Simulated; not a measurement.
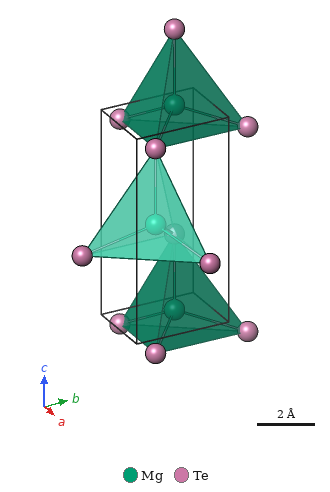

**Figure 1.** The input geometry (polyhedral view of the cell of the calculation, seen slightly off an axis; polyhedra are completed across the faces of the cell).

Run report: MgTe, field-gradient calculation

- system: MgTe (P6₃mc, 4 atoms in the cell)
- method: DFT, PBE, all-electron PAW with datasets made for the crystal, scalar-relativistic, no spin polarisation

The structure derives from an entry of the Crystallography Open Database. It belongs to a series of runs on one base structure; here: equal xx and yy strain of +2 %, crystal datasets. Figures and captions count atoms from 1; the log counts them from 0 in places.

**Input**
```yaml
crystal:
  lattice:
    - [4.6308020612, 0.0, 0.0]
    - [-2.3154010306, 4.0103922249, 0.0]
    - [0.0, 0.0, 7.395]
  atoms:
    - { symbol: Mg, position: [0.3333333333, 0.6666666667, 0.0] }
    - { symbol: Mg, position: [0.6666666667, 0.3333333333, 0.5] }
    - { symbol: Te, position: [0.3333333333, 0.6666666667, 0.37] }
    - { symbol: Te, position: [0.6666666667, 0.3333333333, 0.87] }
kpoints:
  mp_grid: { grid: [9, 9, 5] }
scf:
  occupations: { method: fermi_dirac, width: 0.03 }
hamiltonian:
  xc: pbe
  pseudopotentials: { kind: all_electron, datasets: crystal }
output:
  forces: true
  stress: true
  eigenvalues: true
  efg: { contact_densities: true }
```

Hardware: 1 thread of Intel Xeon (Granite Rapids), 64 GiB of memory available, shared host.

Run as:
```bash
dft run input.yaml --threads 1 --pin off --max-ram 6144MiB --backend cpu --events-out ev --progress --plain --runs-dir out
```

**Log**
```
hamiltonian.pseudopotentials.datasets: crystal makes datasets for this crystal and solves the spheres of its atoms anew in each pass: cutoff 220.0 eV, the density's 880.0 eV; recipe b99df179b248.33, for an error of 0.50 meV an atom under PBE, 2.0 meV for the cell; an energy difference from a run of another recipe may be off by several times the error for the cell, under r2SCAN by more, where some 0.1 meV an atom stays at smaller errors; Mg in spheres of 1.360 Å, 10 of its electrons in bands; Te in spheres of 1.376 Å, 16 of its electrons in bands
Te: output.efg is read without spin–orbit coupling, which moves field gradients at and beside such atoms by some per cent and up to a factor of two; PAW files take it under magnetization.noncollinear and magnetization.spin_orbit
Engine: dft, x86_64-unknown-linux-gnu
Pseudopotentials: kind: all_electron
Pseudopotential: Mg, paw, valence charge 10, recommended cutoff 220 eV (normal), crystal/all_electron/pbe/scalar/gaussian/Mg, Koelling and Harmon's equation, gaussian nucleus
Pseudopotential: Te, paw, valence charge 16, recommended cutoff 220 eV (normal), crystal/all_electron/pbe/scalar/gaussian/Te, Koelling and Harmon's equation, gaussian nucleus
Functional definition: PBE
  parameter kappa = 0.804
  parameter beta = 0.06672455060314922
  exchange = pbe_x(kappa = kappa, mu = beta*pi^2/3)
  correlation = pbe_c(beta = beta)
Crystal: 4 atoms, lattice volume = 137.335 Å³
Basis set: ecut = 220 eV, 1013 PW (Γ), exchange–correlation on 48×48×72 points (8 copies of the dense FFT grid, shifted against one another)
Bands: 32, of which v1, the nominal top of the filled ones, is band 26 counted from 1 (25 counted from 0)
Symmetry: 12 space group operations
Space group: P63mc (ITA 186), of the structure as read, at distance tolerance 5.2e-5 Å
k-points: 36 of 405 (time reversal used)
Non-local potential: Mg, projectors of the file, l = 0: 3, l = 1: 3
Non-local potential: Te, projectors of the file, l = 0: 1, l = 1: 1, l = 2: 2
PAW form: soft (Blöchl's): semilocal exchange-correlation on the pseudo side does not see the compensation charge
PAW one-centre angular grid: Mg, 110 points (default); XC on its mesh's 2011 points in the sphere
PAW one-centre angular grid: Te, 590 points (default); XC on its mesh's 1857 points in the sphere
Initial density: superposition of atomic densities (neutral atoms: chi_scale 0, normalization atom)
Initial wavefunctions: pseudopotential atomic-orbital guess
Functional: x = pbe(κ = 0.804, μ = 0.2195149727645171), c = pbe(β = 0.06672455060314922)
iter 1 solved again at ethr=3.03e-3 eV; its pass at ethr=1.00e-1 eV (dr2=1.58e0 eV) is discarded
SCF iter   1: F=—  HF=-380675.325508 eV  |F-HF|=—  |Δ(HF+E_count)|=         —  Δρ=2.43e-2  dr2=1.53e0  ethr=3.03e-3  ⟨swp⟩=4.1  Hψ=6314  notcnv=0
preconditioner: auto → Resta (q_TF=auto, 2.321 Å⁻¹)  ε∞=3.1  [insulator: Δε(μ)=2.647 eV  Ē_g=8.813 eV  σ=0.030 eV  W_gap=1.00  n_scr=34 (ndim 8)  ℏωp=12.7 eV  f_vac=0.054  D(μ)=0.00/eV (n_scr^D=0)  ε∞_Penn≈3.1]
SCF iter   2: F=—  HF=-380675.018491 eV  |F-HF|=—  |Δ(HF+E_count)|=   3.07e-1  Δρ=1.31e-2  dr2=3.77e-1  ethr=2.94e-3  ⟨swp⟩=3.1  Hψ=2606  notcnv=0  defer=1
iter 3 solved again at ethr=4.19e-5 eV; its pass at ethr=7.25e-4 eV (dr2=2.18e-2 eV) is discarded
SCF iter   3: F=—  HF=-380674.995231 eV  |F-HF|=—  |Δ(HF+E_count)|=   2.33e-2  Δρ=3.78e-3  dr2=2.08e-2  ethr=4.19e-5  ⟨swp⟩=3.7  Hψ=5927  notcnv=0  defer=4
SCF iter   4: F=—  HF=-380675.002584 eV  |F-HF|=—  |Δ(HF+E_count)|=   7.35e-3  Δρ=1.76e-3  dr2=4.56e-3  ethr=4.00e-5  ⟨swp⟩=2.8  Hψ=2339  notcnv=0  defer=7
SCF iter   5: F=—  HF=-380675.006649 eV  |F-HF|=—  |Δ(HF+E_count)|=   4.07e-3  Δρ=2.40e-4  dr2=1.23e-4  ethr=8.78e-6  ⟨swp⟩=3.7  Hψ=2778  notcnv=0  defer=3
SCF iter   6: F=—  HF=-380675.006980 eV  |F-HF|=—  |Δ(HF+E_count)|=   3.31e-4  Δρ=8.62e-5  dr2=2.05e-5  ethr=2.37e-7  ⟨swp⟩=3.1  Hψ=2779  notcnv=0  defer=3
SCF iter   7: F=—  HF=-380675.007024 eV  |F-HF|=—  |Δ(HF+E_count)|=   4.41e-5  Δρ=3.08e-5  dr2=2.36e-6  ethr=3.95e-8  ⟨swp⟩=3.3  Hψ=2598  notcnv=0  defer=3
SCF iter   8: F=—  HF=-380675.007032 eV  |F-HF|=—  |Δ(HF+E_count)|=   7.24e-6  Δρ=1.19e-5  dr2=3.93e-7  ethr=4.53e-9  ⟨swp⟩=3.2  Hψ=2688  notcnv=0  defer=2
SCF iter   9: F=-380675.007032 eV  HF=-380675.007032 eV  |F-HF|=3.17e-8  |Δ(HF+E_count)|=   7.03e-7  Δρ=2.68e-6  dr2=2.15e-8  ethr=7.55e-10  ⟨swp⟩=3.7  Hψ=2707  notcnv=0  defer=2
SCF 1 converged in 9 iterations: F = -380675.007035 eV  dr2 = 2.15e-8
  Residual-converged pass: ⟨swp⟩=3.9  Hψ=3058  notcnv=0  max |occ|·‖R‖ = 6.6e-6 eV (tolerance 6.7e-6 eV)  dr2=2.39e-8  dr2_onsite=3.12e-9  max |Δocc| = 3.3e-22
  greatest PAW one-centre occupation: 1.001 electrons in one spin orbital (limit 2), on the Mg atom at site 0 (counted from 0), in its partial waves of l = 0
```

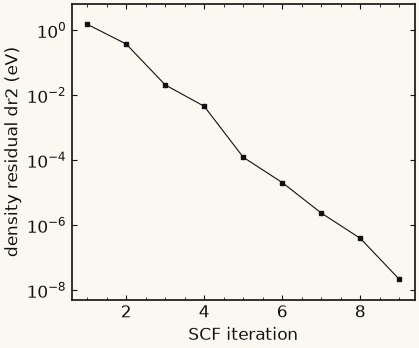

**Figure 2.** Convergence of the self-consistent field: density residual dr2 against the SCF iteration. The residual falls at every step.

```
SCF converged after 9 iterations
Free energy (F): -380675.007035 eV
Harris-Foulkes:  -380675.007035 eV  (|F-HF|=3.17e-8)
Internal energy: -380675.007035 eV  (E = F + TS)
E sigma→0 (E₀):  -380675.007035 eV
Past the cutoff: the bands carry plane waves up to 1.75 times it, of which those up to 1.5 times it add -0.000329 eV an atom, each by itself; the spheres take 0.000743 eV an atom off the energy for waves past 1.75 times it
By the cutoff:   a pressure is off by up to 0.008 GPa (1.2 times the spheres' own share and the shells' term, over an atom's volume, and 0.004 GPa: a bound that held against runs at twice the plane waves)
Past the cutoffs: a stress includes 0.0025 GPa for waves and charges beyond them, in addition to the slope of what the spheres take
In the spheres:  the bands' charges fall short by 1.3e-6 e at most (sound up to 1e-3)
Fermi energy:    6.296761 eV
--- Per-component energies (eV) ---
  E_band       = -1297.392391
  E_kinetic    = 246.190749
  E_local      = -5066.599504  (includes V_loc(G=0)·N_el)
  E_nonlocal   = -1813.361052
  E_hartree    = 2366.752141
  E_xc         = -179.666477
  E_vxc        = -229.879568  (∫ρ·V_xc dr)
  E_paw        = -386366.055690  (= ΣΔE_a)
  E_vpaw       = -13481.138925  (= ΣTr[D̂ρ^β])
  E_ewald      = -4176.167237
  E_smearing   = -0.000000  (= −TS)
  E_closure    = 14313.900035  (closes the sum)
  Σ components = -380675.007035   (vs F -380675.007035, Δ=0.00e0)
  The terms above E_closure are by the made datasets' own strengths, without shells solved beside the bands.
--- Forces (eV/Å), atoms counted from 1 ---
  atom   1  Mg    -0.00000000    -0.00000000    -0.33291900
  atom   2  Mg     0.00000000     0.00000000    -0.33291900
  atom   3  Te     0.00000000    -0.00000000     0.33289976
  atom   4  Te     0.00000000     0.00000000     0.33289976
  max |Σ_I F_I| component: 3.85e-5 eV/Å
--- Stress (GPa, compression-positive) ---
       -0.515146       0.000000       0.000000
       -0.000000      -0.515146       0.000000
        0.000000       0.000000       1.795794
  P = ⅓ Tr σ = 0.2552 GPa (2.552 kbar)
--- PAW observables at the nuclei: V_zz in 10²¹ V/m², potentials from the cell's mean, atoms counted from 1 ---
  atom   1  Mg V_zz =    -0.460445   η = 0.0000   by run symmetry: allowed
            electrostatic potential = -1099.017442 V   contact ρ = 7803.123083 e/Å³
  atom   2  Mg V_zz =    -0.460445   η = 0.0000   by run symmetry: allowed
            electrostatic potential = -1099.017442 V   contact ρ = 7803.123083 e/Å³
  atom   3  Te V_zz =    -0.759861   η = 0.0000   by run symmetry: allowed
            electrostatic potential = -8643.649123 V   contact ρ = 1468541.153100 e/Å³
  atom   4  Te V_zz =    -0.759861   η = 0.0000   by run symmetry: allowed
            electrostatic potential = -8643.649123 V   contact ρ = 1468541.153100 e/Å³
--- Band table (eV; the first three rows and the last of 36) ---
  k-point 0: bands = ["-70.0709", "-70.0709", "-36.8281", "-36.8281", "-36.8281", "-36.8281", "-36.8243", "-36.8241", "-30.0125", "-30.0122", "-30.0076", "-30.0076", "-30.0075", "-30.0075", "-30.0011", "-30.0011", "-30.0008", "-30.0008", "-5.0861", "-4.4735", "1.8502", "4.5686", "4.5686", "5.0380", "5.0792", "5.0792", "7.4645", "7.9667", "10.2955"]
  k-point 1: bands = ["-70.0709", "-70.0709", "-36.8281", "-36.8281", "-36.8281", "-36.8281", "-36.8243", "-36.8242", "-30.0124", "-30.0122", "-30.0076", "-30.0076", "-30.0075", "-30.0075", "-30.0011", "-30.0011", "-30.0008", "-30.0008", "-5.0359", "-4.5423", "2.0670", "4.4948", "4.6125", "4.6125", "5.0249", "5.0249", "7.9618", "8.0707", "10.3115"]
  k-point 2: bands = ["-70.0709", "-70.0709", "-36.8281", "-36.8281", "-36.8281", "-36.8281", "-36.8242", "-36.8242", "-30.0124", "-30.0123", "-30.0076", "-30.0076", "-30.0076", "-30.0076", "-30.0010", "-30.0010", "-30.0009", "-30.0009", "-4.8974", "-4.7102", "2.6688", "3.5387", "4.7319", "4.7319", "4.8890", "4.8890", "8.3345", "8.4804", "10.4345"]
  k-point 35: bands = ["-70.0709", "-70.0709", "-36.8282", "-36.8282", "-36.8281", "-36.8281", "-36.8242", "-36.8242", "-30.0120", "-30.0120", "-30.0077", "-30.0077", "-30.0076", "-30.0075", "-30.0009", "-30.0008", "-30.0008", "-30.0008", "-4.3823", "-4.3823", "2.2075", "2.2075", "3.0981", "3.4038", "4.3951", "4.3951", "9.1144", "9.1144", "9.7454"]
```

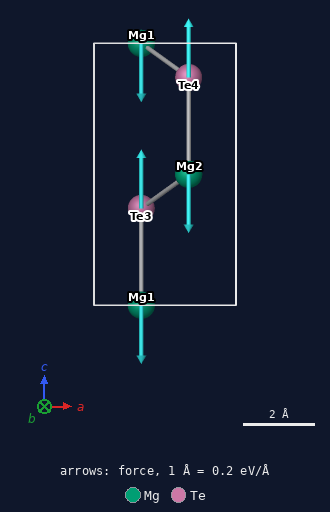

**Figure 3.** Forces on the atoms as teal arrows (ball-and-stick view of the cell of the calculation, along the b axis; atoms are numbered from 1 in the order of the input). The largest act on Mg1, Mg2 (0.33 eV/Å); Te3, Te4 (0.33 eV/Å). The geometry is not a stationary point of this energy.

**Key numbers**

```tsv
quantity	value
outcome	converged
space group (tolerance 0.01 Å)	P6₃mc (186)
electrons in bands (core shells apart)	52
free energy	−380675.0070 eV
Fermi energy	6.297 eV
gap on the k-point mesh	2.39 eV
pressure	0.26 GPa
field gradient V_zz (10²¹ V/m²)	Mg −0.46, Mg −0.46, Te −0.76, Te −0.76
largest force (length of the vector)	0.333 eV/Å
wall time	16 s
peak memory	0.8 GiB
```

**Notes**

Warnings of the run: the field gradients leave out spin–orbit coupling.
